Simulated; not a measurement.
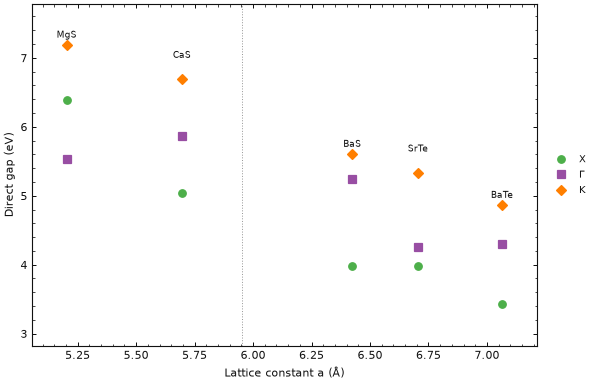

Direct gap at each named k point, for six rocksalt crystals against the lattice constant, each in a cell relaxed with r2SCAN. All by the program with PBE0, without spin-orbit coupling, no moments; potentials: built-in PAW set.

```
compound  a (Å)  k mesh  X (eV)  Γ (eV)  K (eV)  smallest gap found (eV)
     MgS  5.203   6×6×6    6.38    5.53    7.18                     4.53
     CaS  5.696   6×6×6    5.04    5.86    6.69                     4.11
     BaS  6.424   6×6×6    3.98    5.24    5.60                     3.83
    SrTe  6.706   4×4×4    3.98    4.25    5.33                     3.15
    BaTe  7.065   4×4×4    3.42    4.30    4.86                     3.00
```

> MgTe (a = 5.951 Å, dotted line) is left out. Estimate its value at Γ.

A straight line through the other values at Γ gives 5.26 eV. The run gives 3.72 eV at X, 3.67 eV at Γ and 4.67 eV at K, so the line misses by 1.58 eV: a straight line in the lattice constant doesn't capture this level.

> Does the value at Γ follow the lattice constant?

No: there is no clear trend (correlation −0.54). More than one element changes from compound to compound, so size isn't the only cause. The lowest value is 3.67 eV (MgTe) and the highest 5.86 eV (CaS).

The PAW data sets were made with another functional. Spin-orbit coupling is left out, which matters for Ba and Te. MgS, CaS, MgTe, SrTe and BaTe: the k mesh is thin for exact exchange. The usual form of MgTe is wurtzite or NiAs-type. In MgS, CaS, MgTe, BaS, SrTe and BaTe the smallest gap is indirect or lies off these points.

Run times: 6 timed runs behind this (PBE0 single point; inputs of 2 atoms) took 20 s to 2.1 min of wall time each (median 60 s), on 2 threads of Arm Neoverse N1 or Arm Neoverse V1 (where recorded). Launch command of the longest: `dft run input.yaml --threads 2 --pin off --max-ram 2211MiB --backend cpu --events-out ev --progress --plain --runs-dir out`. Some hosts were shared, so the times are rough. The program was a development build.
